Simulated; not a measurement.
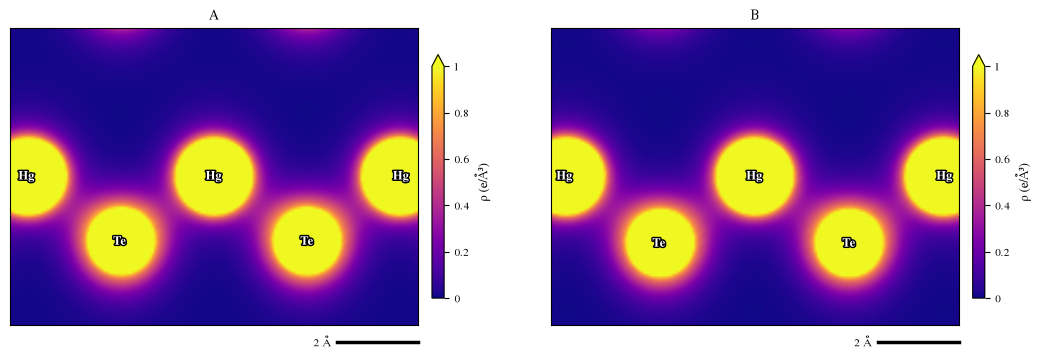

HgTe. The valence pseudo-density of two cells that differ in size and shape, on the (101̄) plane of each (indices in the axes of the calculation cell), at one length scale and on one colour scale; one has 34.5 and the other 36.6 Å³ an atom.

The calculation used DFT r2SCAN, scalar-relativistic, plane waves, PAW.

The density is the valence pseudo-density of a PAW calculation; it isn't the true density close to the nuclei.

The larger cell:

```
CELL_PARAMETERS angstrom
0.00000 3.32021 3.32021
3.32021 0.00000 3.32021
3.32021 3.32021 0.00000
ATOMIC_POSITIONS crystal
Hg 0.00000 0.00000 0.00000
Te 0.75000 0.75000 0.75000
```

The smaller cell: a = 4.628 Å, b = 4.628 Å, c = 4.559 Å, α = 60.49°, β = 60.49°, γ = 59.02°.

> Which is the denser cell? Describe the effect of the change.

Panel A is the smaller cell, by 6 % in volume. From the larger cell to the smaller, Hg–Te goes from 2.88 to 2.82 Å, and the density at its midpoint from 0.34 to 0.37 e/Å³; the pressure goes from −1.1 to 1.2 GPa.

Timing: of two timed runs behind this (r2SCAN single point; inputs of 2 atoms), the shorter took 29 s of wall time and the longer 67 s, on one thread of Intel Xeon Platinum 8375C (Ice Lake). The hosts were shared, so the times are rough. The program was a development build.
